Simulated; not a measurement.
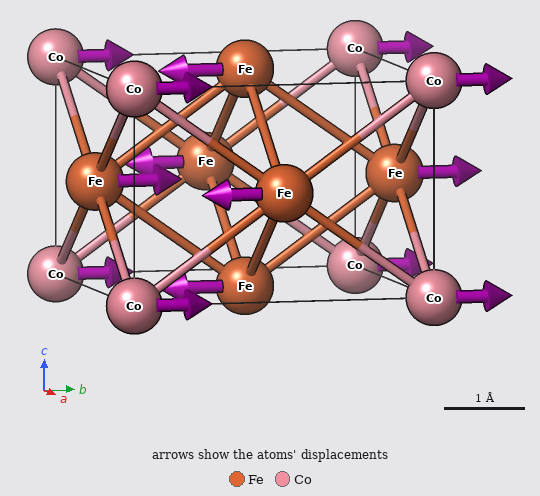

Lattice vibrations of a crystal of Fe$_{3}$Co, space group P4/mmm (No. 123), at the zone centre. The optical levels lie at 180 (×2), 205, 207, 270 (×2), 277, 336 (×2) cm⁻¹. One mode is drawn. Displacements are drawn as purple arrows; their common scale and sign are arbitrary. A ball-and-stick model of the cell of the calculation, seen slightly off an axis.

Method: DFT LDA, scalar-relativistic, plane waves, PAW. (plane-wave cutoff 420 eV; k-point mesh 12 × 12 × 16; occupations gaussian; smearing width 0.2 eV; collinear spin)

The frequencies depend somewhat on the k-mesh and the smearing.

### Which of these frequencies is the drawn mode's?

The level at 336 cm⁻¹. This is the E_u mode (doubly degenerate; one member of the set is drawn), the highest optical level, infrared-active by symmetry. All motion is along b; the kinetic energy is shared as Fe 78 %, Co 22 %. In this calculation the crystal has no gap, so free carriers would screen its infrared response.

Cost: the LDA phonon run behind this took 27 min (wall time) on 2 threads of Intel Xeon at 2.5 GHz (Skylake/Cascade Lake), with a peak memory of 3.8 GiB. Command: `dft run input.yaml --threads 2 --pin off --max-ram 6144MiB --backend cpu --events-out ev --progress --plain --runs-dir out`. The host was shared, and the program was a development build.
